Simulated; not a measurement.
Geometry relaxation, with input and output: Al$_{17}$P$_{15}$ (charge −2) (part 2 of 2)

Al$_{17}$P$_{15}$ (defect cell, 32 atoms in the cell, total charge −2); DFT PBE, scalar-relativistic, plane waves, PAW, no spin polarisation; cutoff 420 eV, 2×2×2 k-mesh, Gaussian smearing of 0.01 eV. The structure derives from a Materials Project entry. It belongs to a series of runs on one base structure; here: Al on a P site (c), charge -2, atoms relaxed at the host's cell.

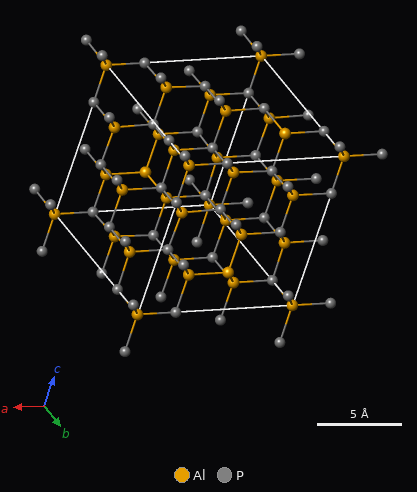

Fig. 1: The geometry at step 2 of the log (ball-and-stick view of the cell of the calculation, seen at an oblique angle; bonded neighbours outside the cell are drawn too).

### What the program printed, continued
```
--- Forces (eV/Å), atoms counted from 1 ---
  atom   1  Al    -0.00148961     0.00148961     0.00148961
  atom   2  Al     0.00159645    -0.00392832     0.00159645
  atom   3  Al    -0.00392832    -0.00159645    -0.00159645
  atom   4  Al     0.00148961    -0.00148961     0.00148961
  atom   5  Al     0.00159645     0.00159645    -0.00392832
  atom   6  Al     0.00148961     0.00148961    -0.00148961
  atom   7  Al     0.00392832     0.00159645    -0.00159645
  atom   8  Al     0.00159645    -0.00159645     0.00392832
  atom   9  Al     0.00392832    -0.00159645     0.00159645
  atom  10  Al    -0.00392832     0.00159645     0.00159645
  atom  11  Al     0.00159645     0.00392832    -0.00159645
  atom  12  Al    -0.00159645     0.00159645     0.00392832
  atom  13  Al    -0.00148961    -0.00148961    -0.00148961
  atom  14  Al    -0.00159645    -0.00159645    -0.00392832
  atom  15  Al    -0.00159645    -0.00392832    -0.00159645
  atom  16  Al    -0.00159645     0.00392832     0.00159645
  atom  17  Al     0.00000000    -0.00000000    -0.00000000
  atom  18  P      0.00252569    -0.00388725     0.00388725
  atom  19  P     -0.00000000    -0.00000000    -0.00000000
  atom  20  P     -0.00388725     0.00388725     0.00252569
  atom  21  P      0.00252569     0.00388725    -0.00388725
  atom  22  P     -0.00388725     0.00252569     0.00388725
  atom  23  P      0.00388725     0.00388725    -0.00252569
  atom  24  P      0.00000000     0.00000000     0.00000000
  atom  25  P      0.00388725    -0.00252569     0.00388725
  atom  26  P     -0.00252569    -0.00388725    -0.00388725
  atom  27  P      0.00000000    -0.00000000     0.00000000
  atom  28  P      0.00388725    -0.00388725     0.00252569
  atom  29  P     -0.00252569     0.00388725     0.00388725
  atom  30  P     -0.00388725    -0.00252569    -0.00388725
  atom  31  P     -0.00388725    -0.00388725    -0.00252569
  atom  32  P      0.00388725     0.00252569    -0.00388725
  max |Σ_I F_I| component: 5.20e-18 eV/Å
--- Charged-cell corrections in eV (Makov–Payne, q = -2.000 e, ε = 10.383) ---
  F (periodic)     = -20477.044346  (uncorrected; the corrections below are reported, never added to it)
  E_corr1          = +0.916460  (monopole, q²α_M/2εL)
  F Makov-Payne    = -20476.127886  (F + E_corr1; no measured alignment; for a localised charge, not one spread in a band: unchecked)
  no potential alignment in this run, which stands beside a crystal: run the host's input off dft write-host-input, and read the two finished runs by dft place-levels (neither reads a slab, a wire or a sheet, whose cell leaves a vacuum)
--- Band table (eV) ---
  k-point 0: bands = ["-6.1157", "-6.1157", "-6.1157", "-5.7808", "-4.9025", "-4.9025", "-4.9025", "-4.8551", "-4.8551", "-4.8551", "-4.8444", "-4.8444", "-4.7575", "-4.7575", "-4.7575", "-0.8223", "-0.2576", "-0.2576", "-0.2332", "-0.2332", "-0.2332", "-0.2187", "-0.2187", "-0.2187", "0.2490", "0.2490", "0.2490", "0.6619", "1.5927", "1.5927", "1.5927", "1.7447", "1.9705", "1.9705", "1.9705", "2.1041", "2.1041", "2.1243", "2.1243", "2.1243", "2.3882", "2.3882", "2.3882", "2.8565", "3.0518", "3.0886", "3.0886", "3.0915", "3.0915", "3.0915", "3.2382", "3.2382", "3.2382", "3.7665", "3.7665", "3.7665", "4.1908", "4.1908", "4.2029", "4.2029", "4.2029", "5.7648", "5.7648", "5.7648", "7.3696", "7.3696", "7.3696", "7.3836", "7.3836", "7.3836", "7.5628", "7.5628", "7.5628", "7.6374", "7.6374", "7.6537", "7.9581", "7.9581", "7.9581", "8.7909", "9.6921", "9.6921", "9.6921", "9.7528", "9.7528", "9.8045", "9.8428", "9.8428", "9.8428", "9.9523", "9.9523", "9.9523", "9.9817", "9.9817", "9.9817", "10.0293"]
  k-point 1: bands = ["-6.4642", "-5.7667", "-5.6616", "-5.6616", "-5.5284", "-5.1345", "-5.1308", "-5.1308", "-5.0783", "-4.8342", "-4.7189", "-4.6384", "-4.6384", "-4.5269", "-4.4108", "-0.7269", "-0.4404", "-0.4404", "-0.3535", "-0.2873", "-0.2873", "-0.2706", "-0.1661", "0.1006", "0.1006", "0.3744", "0.6213", "1.1830", "1.2353", "1.2353", "1.3486", "1.5181", "1.5607", "1.5607", "2.1513", "2.1621", "2.1621", "2.2471", "2.3226", "2.7402", "2.7402", "2.7467", "2.8226", "2.8226", "2.8329", "2.8376", "2.9668", "2.9810", "2.9810", "3.0655", "3.3831", "3.3831", "3.5019", "3.7332", "3.7375", "3.7874", "3.7874", "3.8759", "3.9379", "4.0806", "4.0806", "5.4152", "5.6400", "5.6400", "6.6755", "7.3513", "7.4274", "7.5643", "8.1108", "8.1108", "8.1797", "8.2269", "8.2269", "8.3745", "8.4160", "8.5059", "8.5747", "8.5747", "8.6079", "8.6163", "8.6980", "8.6980", "8.8844", "9.1205", "9.3699", "9.3948", "9.3948", "9.4058", "9.4863", "9.6140", "9.6140", "9.8766", "9.8766", "9.9003", "9.9752", "10.0486"]
--- Relaxed structure (3 steps of the walk, 3 accepted, 0 SCFs on fresh bases) ---
  F+E_penalty+E_count = -20477.04434627 eV   max|allowed force component| = 3.928e-3 eV/Å
  atoms:
    - { symbol: Al, position: [0.5, 0.25509974556317505, 0.24999999999999994] }
    - { symbol: Al, position: [0.2527424992434875, 0.25048530966700716, 0.5004853096670072] }
    - { symbol: Al, position: [-0.0022571895764803285, 0.24725750075651243, 0.7477428104235196] }
    - { symbol: Al, position: [0.7550997455631752, 0.0, 0.25] }
    - { symbol: Al, position: [0.7504853096670072, 0.25048530966700716, 0.002742499243487573] }
    - { symbol: Al, position: [0.49999999999999994, 0.0, 0.505099745563175] }
    - { symbol: Al, position: [0.24951469033299284, 0.0, 0.7522571895764805] }
    - { symbol: Al, position: [0.002257189576480384, 0.7495146903329928, 0.24999999999999997] }
    - { symbol: Al, position: [1.0022571895764802, 1.0, 0.9995146903329928] }
    - { symbol: Al, position: [0.7504853096670072, 0.7527424992434877, 0.5004853096670072] }
    - { symbol: Al, position: [0.5, 0.7495146903329928, 0.7522571895764805] }
    - { symbol: Al, position: [0.24951469033299276, 0.5022571895764802, 0.25] }
    - { symbol: Al, position: [0.24490025443682506, 0.7449002544368248, -0.0050997455631751065] }
    - { symbol: Al, position: [-0.0022571895764803176, 0.49774281042351964, 0.4972575007565124] }
    - { symbol: Al, position: [0.7472575007565123, 0.49774281042351964, 0.7477428104235196] }
    - { symbol: Al, position: [0.5, 0.5022571895764802, -0.00048530966700719856] }
    - { symbol: Al, position: [0.49999999999999994, 0.0, 0.24999999999999994] }
    - { symbol: P, position: [0.2480600287951317, 0.0, 0.504645114980855] }
    - { symbol: P, position: [0.0, 0.0, 0.7499999999999999] }
    - { symbol: P, position: [0.754645114980855, 0.7480600287951317, 0.25] }
    - { symbol: P, position: [0.7546451149808551, 0.0, -0.0019399712048681628] }
    - { symbol: P, position: [0.5, 0.7480600287951318, 0.504645114980855] }
    - { symbol: P, position: [0.24535488501914493, 0.7453548850191449, 0.7434149138142767] }
    - { symbol: P, position: [0.0, 0.49999999999999994, 0.24999999999999994] }
    - { symbol: P, position: [-0.006585086185723121, 0.7453548850191449, -0.0046451149808549586] }
    - { symbol: P, position: [0.7519399712048683, 0.5065850861857233, 0.5019399712048682] }
    - { symbol: P, position: [0.5, 0.5, 0.7499999999999999] }
    - { symbol: P, position: [0.24806002879513173, 0.25464511498085507, 0.25] }
    - { symbol: P, position: [0.24535488501914504, 0.4934149138142768, -0.004645114980854972] }
    - { symbol: P, position: [0.006585086185723205, 0.2519399712048682, 0.5019399712048682] }
    - { symbol: P, position: [0.7519399712048682, 0.2519399712048683, 0.7565850861857232] }
    - { symbol: P, position: [0.49999999999999994, 0.254645114980855, -0.0019399712048682183] }
```

### Trajectory as extended XYZ (Å, eV, eV/Å), 3 frames, from step=1 to step=3
```
32
Lattice="-5.5073 5.5073 -5.5073 5.5073 -5.5073 -5.5073 -5.5073 -5.5073 5.5073" Properties=species:S:1:pos:R:3:forces:R:3 step=1 energy=-20476.96729
Al   -2.6946   -0.0591   -2.8128   -0.3570   0.3570   0.3570
Al   -2.7686   -2.7483   -0.0149    0.0245  -0.0547   0.0245
Al   -2.7483   -5.4924    2.7686   -0.0547  -0.0245  -0.0245
Al   -5.5664    2.8128   -2.8128    0.3570  -0.3570   0.3570
Al   -2.7686    2.7387   -5.5019    0.0245   0.0245  -0.0547
Al   -5.5664   -0.0591    0.0591    0.3570   0.3570  -0.3570
Al   -5.5127   -2.7686    2.7686    0.0547   0.0245  -0.0245
Al    2.7387   -5.4924   -2.7591    0.0245  -0.0245   0.0547
Al   -5.5127   -5.4924   -5.5223    0.0547  -0.0245   0.0245
Al   -2.7483   -2.7686   -5.5223   -0.0547   0.0245   0.0245
Al   -2.7686   -5.5127   -2.7387    0.0245   0.0547  -0.0245
Al    0.0149   -2.7686   -2.7591   -0.0245   0.0245   0.0547
Al    2.8128   -2.6946   -5.4482   -0.3570  -0.3570  -0.3570
Al    0.0149   -5.4924    0.0054   -0.0245  -0.0245  -0.0547
Al   -5.4924   -2.7483   -2.7387   -0.0245  -0.0547  -0.0245
Al    0.0149   -0.0054   -5.5223   -0.0245   0.0547   0.0245
Al   -4.1305    1.3768   -1.3768    0.0000   0.0000   0.0000
P    -4.1355   -1.4094    1.4094   -0.0713  -0.1284   0.1284
P    -4.1305   -4.1305    4.1305    0.0000   0.0000   0.0000
P    -1.4094   -1.3443   -6.8891   -0.1284   0.1284  -0.0713
P    -4.1355    4.1631   -4.1631   -0.0713   0.1284  -0.1284
P    -1.4094   -4.1355   -4.0979   -0.1284  -0.0713   0.1284
P    -1.3443   -6.8516   -1.3719    0.1284   0.1284   0.0713
P     1.3768   -4.1305   -1.3768    0.0000   0.0000   0.0000
P     4.1631   -4.1255   -4.0979    0.1284   0.0713   0.1284
P    -4.1255   -1.4094   -4.1631    0.0713  -0.1284  -0.1284
P    -4.1305   -4.1305   -1.3768    0.0000   0.0000   0.0000
P    -1.3443   -1.4094   -1.3818    0.1284  -0.1284  -0.0713
P     1.3818   -1.3443   -4.0979    0.0713   0.1284   0.1284
P    -1.4094   -4.1255    1.3443   -0.1284   0.0713  -0.1284
P    -6.9167   -1.4094   -1.3719   -0.1284  -0.1284   0.0713
P    -1.3443    1.3719   -4.1631    0.1284  -0.0713  -0.1284
32
Lattice="-5.5073 5.5073 -5.5073 5.5073 -5.5073 -5.5073 -5.5073 -5.5073 5.5073" Properties=species:S:1:pos:R:3:forces:R:3 step=2 energy=-20477.04281
Al   -2.7260   -0.0277   -2.7813    0.0002  -0.0002  -0.0002
Al   -2.7713   -2.7429   -0.0176    0.0313   0.0067   0.0313
Al   -2.7429   -5.4897    2.7713    0.0067  -0.0313  -0.0313
Al   -5.5350    2.7813   -2.7813   -0.0002   0.0002  -0.0002
Al   -2.7713    2.7361   -5.4966    0.0313   0.0313   0.0067
Al   -5.5350   -0.0277    0.0277   -0.0002  -0.0002   0.0002
Al   -5.5181   -2.7713    2.7713   -0.0067   0.0313  -0.0313
Al    2.7361   -5.4897   -2.7644    0.0313  -0.0313  -0.0067
Al   -5.5181   -5.4897   -5.5249   -0.0067  -0.0313   0.0313
Al   -2.7429   -2.7713   -5.5249    0.0067   0.0313   0.0313
Al   -2.7713   -5.5181   -2.7361    0.0313  -0.0067  -0.0313
Al    0.0176   -2.7713   -2.7644   -0.0313   0.0313  -0.0067
Al    2.7813   -2.7260   -5.4797    0.0002   0.0002   0.0002
Al    0.0176   -5.4897    0.0107   -0.0313  -0.0313   0.0067
Al   -5.4897   -2.7429   -2.7361   -0.0313   0.0067  -0.0313
Al    0.0176   -0.0107   -5.5249   -0.0313  -0.0067   0.0313
Al   -4.1305    1.3768   -1.3768    0.0000   0.0000   0.0000
P    -4.1482   -1.4121    1.4121    0.0117  -0.0245   0.0245
P    -4.1305   -4.1305    4.1305    0.0000   0.0000   0.0000
P    -1.4121   -1.3416   -6.9019   -0.0245   0.0245   0.0117
P    -4.1482    4.1658   -4.1658    0.0117   0.0245  -0.0245
P    -1.4121   -4.1482   -4.0952   -0.0245   0.0117   0.0245
P    -1.3416   -6.8489   -1.3592    0.0245   0.0245  -0.0117
P     1.3768   -4.1305   -1.3768    0.0000   0.0000   0.0000
P     4.1658   -4.1128   -4.0952    0.0245  -0.0117   0.0245
P    -4.1128   -1.4121   -4.1658   -0.0117  -0.0245  -0.0245
P    -4.1305   -4.1305   -1.3768    0.0000   0.0000   0.0000
P    -1.3416   -1.4121   -1.3945    0.0245  -0.0245   0.0117
P     1.3945   -1.3416   -4.0952   -0.0117   0.0245   0.0245
P    -1.4121   -4.1128    1.3416   -0.0245  -0.0117  -0.0245
P    -6.9194   -1.4121   -1.3592   -0.0245  -0.0245  -0.0117
P    -1.3416    1.3592   -4.1658    0.0245   0.0117  -0.0245
32
Lattice="-5.5073 5.5073 -5.5073 5.5073 -5.5073 -5.5073 -5.5073 -5.5073 5.5073" Properties=species:S:1:pos:R:3:forces:R:3 step=3 energy=-20477.04435
Al   -2.7256   -0.0281   -2.7818   -0.0015   0.0015   0.0015
Al   -2.7688   -2.7439   -0.0151    0.0016  -0.0039   0.0016
Al   -2.7439   -5.4922    2.7688   -0.0039  -0.0016  -0.0016
Al   -5.5354    2.7818   -2.7818    0.0015  -0.0015   0.0015
Al   -2.7688    2.7386   -5.4976    0.0016   0.0016  -0.0039
Al   -5.5354   -0.0281    0.0281    0.0015   0.0015  -0.0015
Al   -5.5171   -2.7688    2.7688    0.0039   0.0016  -0.0016
Al    2.7386   -5.4922   -2.7634    0.0016  -0.0016   0.0039
Al   -5.5171   -5.4922   -5.5224    0.0039  -0.0016   0.0016
Al   -2.7439   -2.7688   -5.5224   -0.0039   0.0016   0.0016
Al   -2.7688   -5.5171   -2.7386    0.0016   0.0039  -0.0016
Al    0.0151   -2.7688   -2.7634   -0.0016   0.0016   0.0039
Al    2.7818   -2.7256   -5.4793   -0.0015  -0.0015  -0.0015
Al    0.0151   -5.4922    0.0098   -0.0016  -0.0016  -0.0039
Al   -5.4922   -2.7439   -2.7386   -0.0016  -0.0039  -0.0016
Al    0.0151   -0.0098   -5.5224   -0.0016   0.0039   0.0016
Al   -4.1305    1.3768   -1.3768    0.0000   0.0000   0.0000
P    -4.1454   -1.4131    1.4131    0.0025  -0.0039   0.0039
P    -4.1305   -4.1305    4.1305    0.0000   0.0000   0.0000
P    -1.4131   -1.3406   -6.8991   -0.0039   0.0039   0.0025
P    -4.1454    4.1668   -4.1668    0.0025   0.0039  -0.0039
P    -1.4131   -4.1454   -4.0942   -0.0039   0.0025   0.0039
P    -1.3406   -6.8479   -1.3619    0.0039   0.0039  -0.0025
P     1.3768   -4.1305   -1.3768    0.0000   0.0000   0.0000
P     4.1668   -4.1156   -4.0942    0.0039  -0.0025   0.0039
P    -4.1156   -1.4131   -4.1668   -0.0025  -0.0039  -0.0039
P    -4.1305   -4.1305   -1.3768    0.0000   0.0000   0.0000
P    -1.3406   -1.4131   -1.3917    0.0039  -0.0039   0.0025
P     1.3917   -1.3406   -4.0942   -0.0025   0.0039   0.0039
P    -1.4131   -4.1156    1.3406   -0.0039  -0.0025  -0.0039
P    -6.9204   -1.4131   -1.3619   -0.0039  -0.0039  -0.0025
P    -1.3406    1.3619   -4.1668    0.0039   0.0025  -0.0039
```

### Results in brief

| quantity | value |
| --- | --- |
| outcome | converged |
| electrons treated | 128 |
| free energy | −20477.0443 eV |
| Fermi energy | 6.220 eV |
| gap on the k-point mesh | 0.91 eV |
| final volume | 668.17 Å³ |
| largest force (length of the vector) at the end | 0.006 eV/Å |
| hardware | 4 threads of Arm Neoverse V1, 24 GiB of memory available, shared host |
| wall time | 18 s (CPU time 72 s) |
| peak memory | 0.95 GiB |
